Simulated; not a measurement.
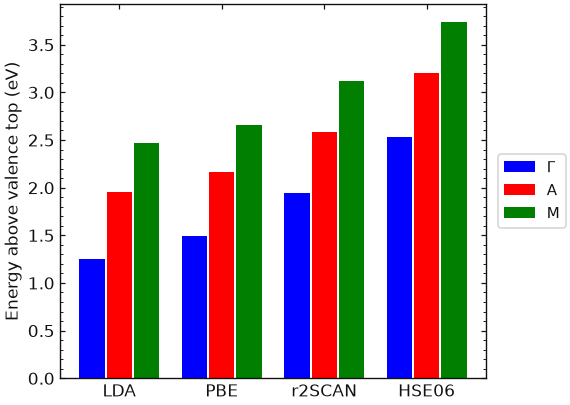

Lowest conduction level at each named k point, counted from the valence-band top at Γ, by several methods on one cell of AgI, space group P6_3mc (No. 186), 8 atoms in the cell, relaxed with r2SCAN+rVV10; a = 4.441 Å, c = 14.881 Å (hexagonal axes). All runs are without spin-orbit coupling and carry no moments.

```csv
method,program,Γ (eV),A (eV),M (eV)
LDA,unnamed code,1.25,1.95,2.47
PBE,unnamed code,1.49,2.16,2.66
r2SCAN,unnamed code,1.94,2.58,3.12
HSE06,unnamed code,2.53,3.20,3.74
```

Question: What does PBE0 give? It was run as: PBE0, built-in PAW set, 6×6×2 k mesh, 420 eV cutoff, fixed occupations.

Answer: PBE0 keeps the long-range exact exchange that HSE06 screens off, so it lies above HSE06, here by 0.66 eV at Γ. PBE0 gives 3.19 eV at Γ, 3.88 eV at A and 4.43 eV at M, which is +1.70 eV from PBE at Γ.

Question: Does PBE0 shift these levels rigidly from PBE?

Answer: The shifts are +1.70 eV at Γ, +1.72 eV at A and +1.77 eV at M, and at points that aren't plotted +1.81 eV (L), +1.85 eV (K) and +1.74 eV (H): over the named points that both runs hold, a spread of 0.15 eV on a mean of 1.76 eV, so one shift describes them well.

Question: How do the methods rank at Γ?

Answer: From low to high: LDA 1.25, PBE 1.49, r2SCAN 1.94, HSE06 2.53, PBE0 3.19 eV.

Settings. LDA: built-in PAW set, 6×6×2 k mesh, 420 eV cutoff, fixed occupations. PBE: built-in PAW set, 6×6×2 k mesh, 420 eV cutoff, Fermi-Dirac smearing of 0.02 eV. r2SCAN: built-in PAW set, 6×6×2 k mesh, 500 eV cutoff, fixed occupations. HSE06: built-in PAW set, 6×6×2 k mesh, 420 eV cutoff, fixed occupations.

These are five of the 6 methods that were run on this cell. Spin-orbit coupling is left out, which matters for I. The usual form of AgI is wurtzite or zincblende. LDA, r2SCAN, HSE06 and PBE0: the PAW data sets were made with another functional. LDA, GGA and most meta-GGA functionals understate gaps.

Wall times with 8 atoms in the input: LDA single point, 13 s on 2 threads; r2SCAN single point, 28 s on 2 threads; PBE band structure, 42 s on 2 threads; PBE0 single point, 2.5 min on one NVIDIA H100 GPU, with 2 threads; HSE06 single point, 2.6 min on one NVIDIA H100 GPU, with 2 threads. They ran on 2 threads of AMD EPYC 7R13 (Zen 3), plus one NVIDIA H100 GPU for 2 of the runs. The times give a sense of scale, and aren't a controlled comparison. The hosts were shared with other jobs. The program was a development build.
